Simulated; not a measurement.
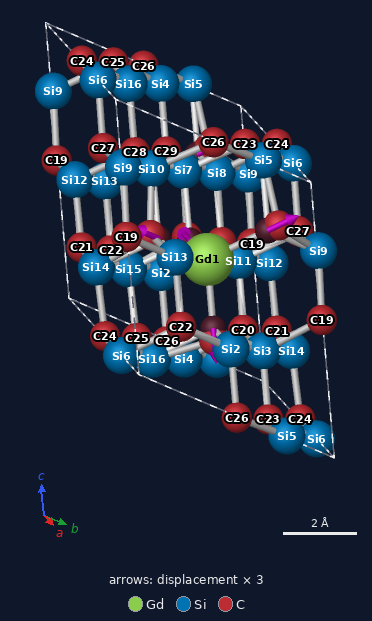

This is a relaxation of a defect cell of composition GdSi15C16. The starting structure is drawn faded, the final one solid; purple arrows show the displacements, magnified 3 times.

Style: ball-and-stick. Shown: the cell of the calculation (origin shifted), slightly off an axis.

All numbers below come from DFT PBE, scalar-relativistic, plane waves, PAW. Settings: plane-wave cutoff 420 eV; k-point mesh 2 × 2 × 2; occupations gaussian; smearing width 0.02 eV; mesh shifted by (0.5, 0.5, 0.5); collinear spin; atoms relaxed in a fixed cell; force threshold 0.03 eV/Å; at most 40 steps.

**What happened in the run?**

The largest moves, 0.33 Å, are those of C atoms. Largest moves by element: C 0.33 Å, Si 0.05 Å. Gd stays in place. The cell stays as it was. Near-neighbour distances that change, for instance: C–Gd 1.896 → 2.225 Å, C–Si 1.896 → 1.837 Å, C–Si 1.896 → 1.869 Å, C–Si 1.896 → 1.904 Å. Among the angles between lasting bonds that change: Gd–C–Si 109.5° → 101.2°, C–Si–C 109.5° → 101.2°, Si–C–Si 109.5° → 116.3°. The energy falls by 5.320 eV per cell of the calculation in 3 accepted moves (4 points after the start). Largest force component: 5.2 eV/Å at the start, 0.018 eV/Å at the end. 1 step only repeated the SCF at the same geometry.

Limits of the set-up: the k-point mesh may be coarse for a cell with partly filled bands; the periodic images lie only 7.6 Å apart, so the values are limited by the cell's size.

Cost: the PBE relaxation behind this (32 atoms in its input) took 25 s (wall time) on 8 threads of Arm Neoverse V1, with a peak memory of 1.1 GiB. Launch command: `dft run input.yaml --threads 8 --pin off --max-ram 16384MiB --backend cpu --events-out ev --progress --plain --runs-dir out`. The host was shared, so the time is rough. The program was a development build.
